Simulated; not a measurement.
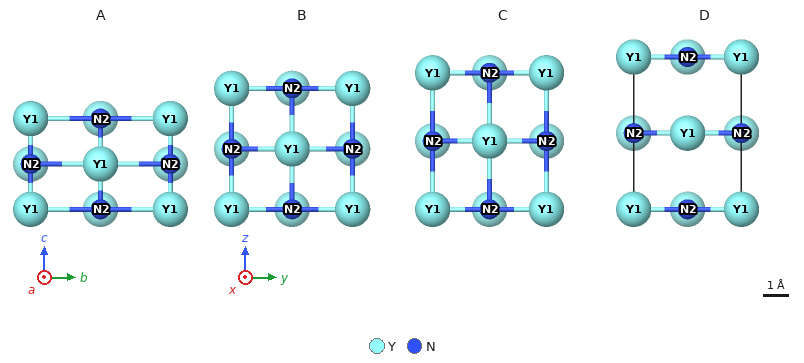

A scan of solid YN (Fm-3m) along one coordinate. x, y and z are the Cartesian axes of the input. A ball-and-stick model of the conventional cell (4 times the calculation's cell), seen along the a axis. Lengths and directions refer to the drawn axes.

All numbers below come from DFT PBEsol, scalar-relativistic, plane waves, PAW. Settings: plane-wave cutoff 420 eV; k-point mesh 14 × 14 × 14; occupations gaussian; smearing width 0.03 eV; no spin polarisation. Energies (free energies at the smearing named) are counted from the cell as listed in its source, which wasn't relaxed.

> Which coordinate changes from frame to frame?

The ratio of the cell's length along z to its lengths across, counted as 1 for the reference, is changed at fixed volume (a tetragonal or Bain path), with the atoms kept at their fractional coordinates. In the frames the relative ratio is 0.65 (A), 1.00 (B), 1.20 (C), 1.414 (D). Their energies are 2283 meV/atom, 0 meV/atom, 217 meV/atom, 783 meV/atom.

Cost: 13 of the runs behind this (PBEsol single point; inputs of 2 atoms) took 2.1 to 6.6 s of wall time each (median 4.6 s), on one thread of Arm Neoverse V1. The hosts were shared, and the program was a development build.
